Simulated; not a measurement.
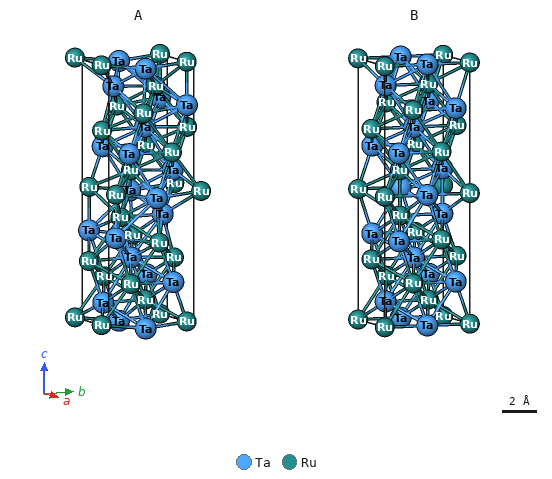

Two geometries of an interface cell of composition TaRu, drawn at one scale. One is the start of a relaxation, the other its converged end. Style: ball-and-stick. Shown: the cell of the calculation, slightly off an axis.

The calculation used DFT PBE, scalar-relativistic, plane waves, PAW. Settings: plane-wave cutoff 420 eV; k-point mesh 8 × 6 × 3; occupations gaussian; smearing width 0.1 eV; no spin polarisation; cell relaxed at fixed a, b, alpha, beta, gamma; force threshold 0.02 eV/Å; at most 60 steps.

Which of the two is the end point?

Structure A is the relaxed one. Case: symmetric tilt boundary Sigma 3 (2 1 1), mirror on a plane, shift [0, 0]. Over 8 accepted moves (9 points after the start) the energy falls by 1.891 eV per cell of the calculation. Largest force component: 0.8 eV/Å at the start, 0.016 eV/Å at the end. Pressure: −3.33 GPa at the start and −2.46 GPa at the end. At 1 point the geometry stayed and the basis and grid were re-selected for the new cell (energy shift of 0.8 meV per cell of the calculation at most each time). The largest moves relative to the cell, 0.53 Å, are those of Ta atoms. Largest moves by element: Ta 0.53 Å, Ru 0.49 Å. The volume changes by −0.5 %, with a unchanged at 4.488 Å, b unchanged at 5.497 Å, c 15.848 → 15.765 Å (−0.5 %). Near-neighbour distances that change, for instance: Ta–Ta 3.238 → 2.847 Å, Ru–Ta 2.822 → 3.180 Å, Ru–Ta 2.890 → 2.637 Å, Ru–Ta 2.748 → 2.986 Å. Cost: 46 min on 4 threads of AMD EPYC (Zen 3) (shared host), peak memory 3.4 GiB.
